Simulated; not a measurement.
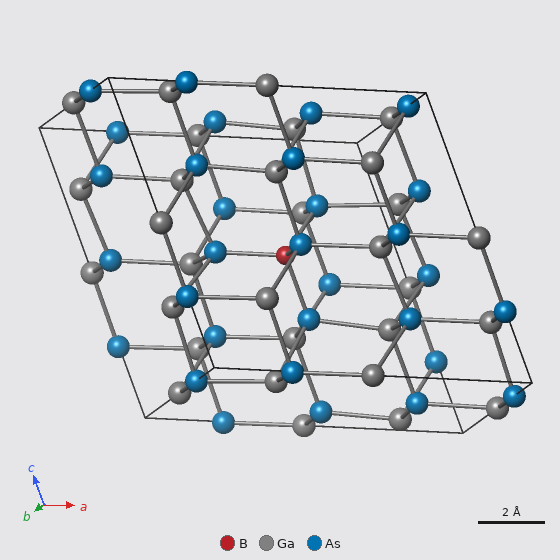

Ball-and-stick representation of a periodic structure, projected from a general direction. The supercell is drawn as a box. The host is GaAs, in a cell of 32 sites, and the cell is neutral.

Q: Identify the point defect.

A: Boron on a gallium site (a substitutional impurity). It is bonded to four As in a tetrahedral arrangement at about 2.2 Å.

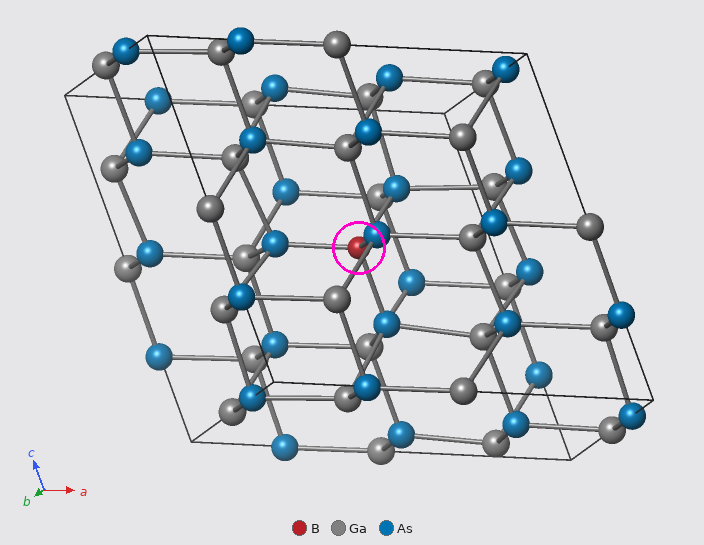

The same cell with a ring at the defect's site.

The atoms were relaxed in the host's cell with the program, DFT PBEsol, scalar-relativistic, plane waves, PAW.

Run time: the PBEsol relaxation behind this (32 atoms in its input) took 54 s of wall time on 8 threads of Arm Neoverse V1, with a peak memory of 2.2 GiB. The machine was shared, so the time is rough. The program was a development build.
